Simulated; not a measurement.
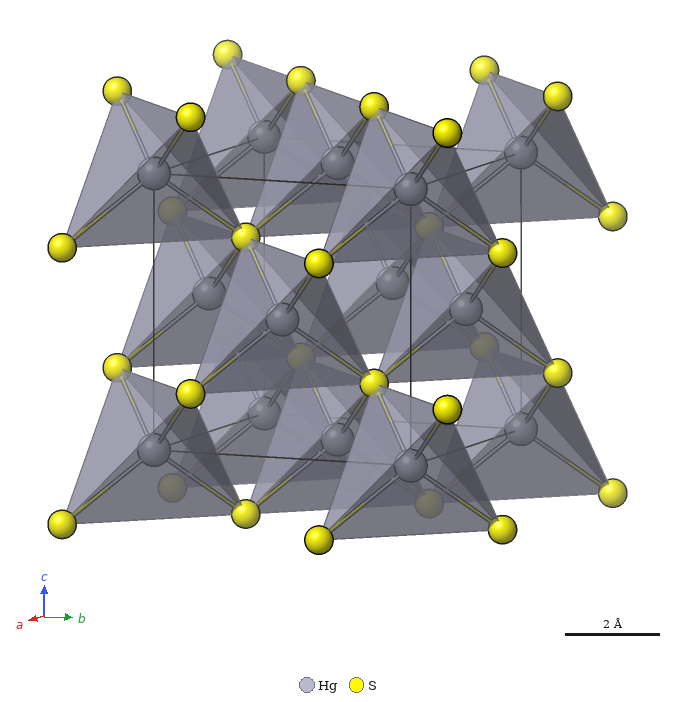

Figure 1. The structure as given in the input (polyhedral view of the cell 4 times as large as that of the calculation, set on its symmetry axes, seen slightly off an axis; polyhedra are completed across the faces of the cell). An atom can appear more than once, as a periodic image.

Single-point calculation of HgS

HgS (F-43m, 2 atoms in the cell), set up with DFT, PBE, plane waves, PAW, spin-orbit coupling.

The structure derives from an entry of the Crystallography Open Database.

### The input
```yaml
crystal:
  lattice:
    - [0.0, 2.9839316083, 2.9839316083]
    - [2.9839316083, 0.0, 2.9839316083]
    - [2.9839316083, 2.9839316083, 0.0]
  atoms:
    - { symbol: Hg, position: [0.0, 0.0, 0.0] }
    - { symbol: S, position: [0.75, 0.75, 0.75] }
basis:
  ecutwfc: 420
  ecutrho_ratio: 4
kpoints:
  mp_grid: { grid: [10, 10, 10] }
hamiltonian:
  xc: pbe
scf:
  occupations: { method: gaussian, width: 0.05 }
  max_iter: [1, 2]
output:
  forces: true
  stress: true
magnetization:
  noncollinear: true
  spin_orbit: true
```

Launch command:
```bash
dft run input.yaml --threads 4 --pin off --max-ram 7168MiB --backend cpu --events-out ev --progress --plain --runs-dir out
```

### Output
```
Error: YAML parse error: error: line 18 column 13: expected string scalar
  --> <input>:18:13
   |
16 | scf:
17 |   occupations: { method: gaussian, width: 0.05 }
18 |   max_iter: [1, 2]
   |             ^ expected string scalar
19 | output:
20 |   forces: true
   |
```

### What the run reported

- outcome: refused by the program
- space group (tolerance 0.01 Å): F-43m (216)
- hardware: 4 threads of Arm Neoverse V2, 24 GiB of memory available, shared host

### What went wrong

A setting was made wrong on purpose: a value of the wrong type. The program refused the input: “YAML parse error: error: line 18 column 13: expected string scalar --> <input>:18:13 | 16 | scf: 17 | occupations: { method: gaussian, width: 0.05 } 18 | max_iter: [1, 2] | ^ expected string scalar 19 | output: 20 | forces: true |”

Time and hardware: the run behind this (2 atoms in its input) lasted 0.02 s of wall time on 4 threads of Arm Neoverse V2. The machine was shared, and the program was a development build.
